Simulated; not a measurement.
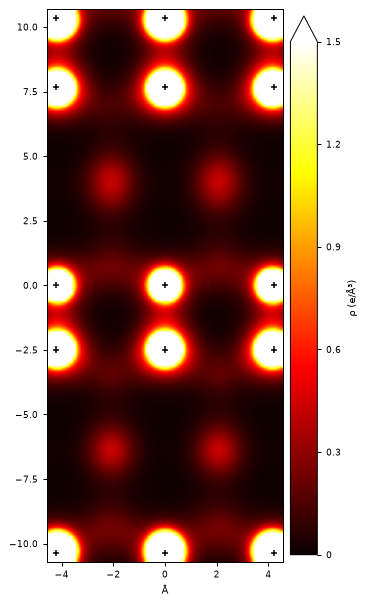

The valence pseudo-density on a plane through atoms (crosses mark nuclei in the plane).

These are results of DFT r2SCAN, scalar-relativistic, plane waves, PAW, not measurements.

Candidates:
A. InGaAs2, a = 4.23 Å, b = 4.23 Å, c = 20.70 Å, α = 90.00°, β = 90.00°, γ = 120.00°. Space group R3m; a cell that goes back to a database of computed crystals (as listed there, or changed since), not necessarily the ambient phase; computed pressure about −2 GPa in this cell.
B. Mn3Sn, a = 5.80 Å, b = 5.80 Å, c = 4.60 Å, α = 90.00°, β = 90.00°, γ = 120.00°. Space group P6₃/mmc; the program warned that this state isn't the lowest known; spin-polarised.
C. Sn, a = 4.64 Å, b = 4.64 Å, c = 11.37 Å, α = 90.00°, β = 90.00°, γ = 120.00°. Space group Fd-3m.

Which candidate gave the map?

Answer. Candidate A: InGaAs2 on the (100) plane of the conventional cell, which holds In, Ga and As. Ga–As (2.49 Å): ρ is about 0.47 e/Å³ halfway. In–As (2.68 Å): the density is about 0.39 e/Å³ at the midpoint.

Time and hardware: 3 timed runs behind this (inputs of 4 to 8 atoms) needed 96 s to 6 min of wall time each, on 1 to 2 threads of various AMD EPYC, Arm Neoverse and Intel Xeon processors. The hosts were shared, so the times are rough. The program was a development build.
